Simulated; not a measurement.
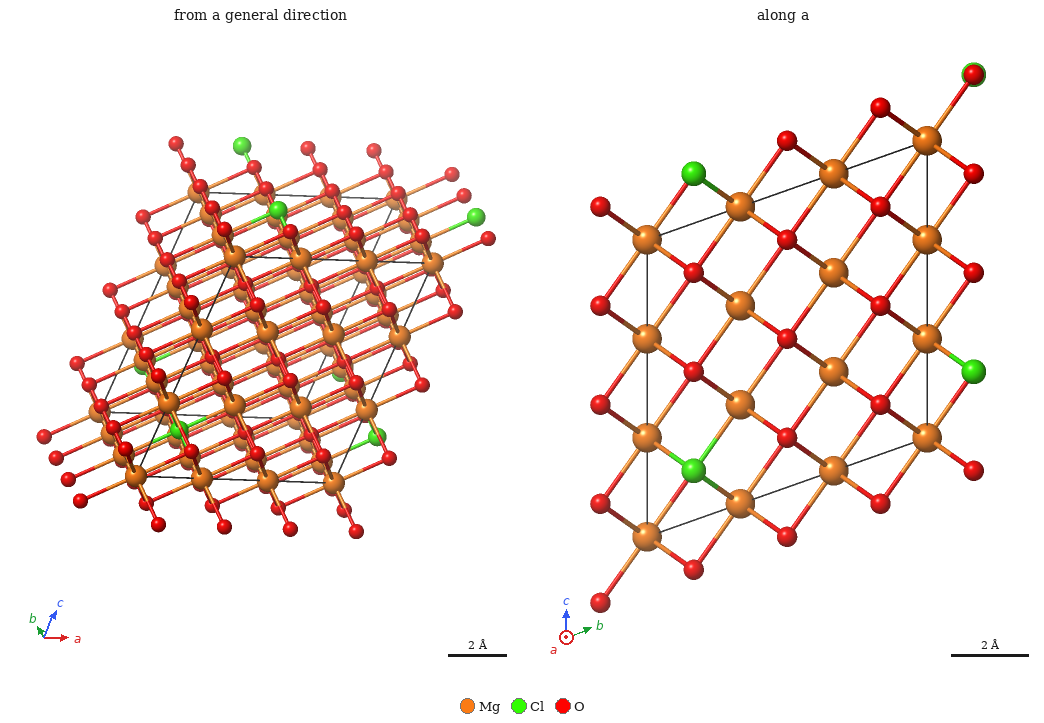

Shown here is a ball-and-stick view of the crystal, taken from a general direction and along the a axis. The frame is the simulation cell; atoms at its boundary are shown with their periodic copies. Some neighbours outside the box are added.

The composition is Mg27ClO26.

**To which atoms is each Cl bonded?**

Six Mg in an octahedral arrangement at about 2.1 Å.

**How is O coordinated?**

Six Mg in an octahedral arrangement at about 2.1 Å.

**What extended units do the bonds make?**

The bonds build a three-dimensional framework.

Provenance: a structure as deposited in the Crystallography Open Database, repeated into a supercell with a point defect put in. Earlier steps of the study may have refined or changed the cell and positions. A calculation with the program used it as input.

At this level of theory the cell isn't at rest (compressed, at 11 GPa and force components up to 5.2 eV/Å), so its distances can differ from those at equilibrium, the more so the softer the solid.

Timing: the run behind this (54 atoms in its input) took 68 s (wall time) on one thread of AMD EPYC 7R43 (Zen 3). Command: `dft run input.yaml --threads 1 --pin off --max-ram 3072MiB --backend cpu --events-out ev --progress --plain --runs-dir out`. The host was shared, so the time is rough. The program was a development build.
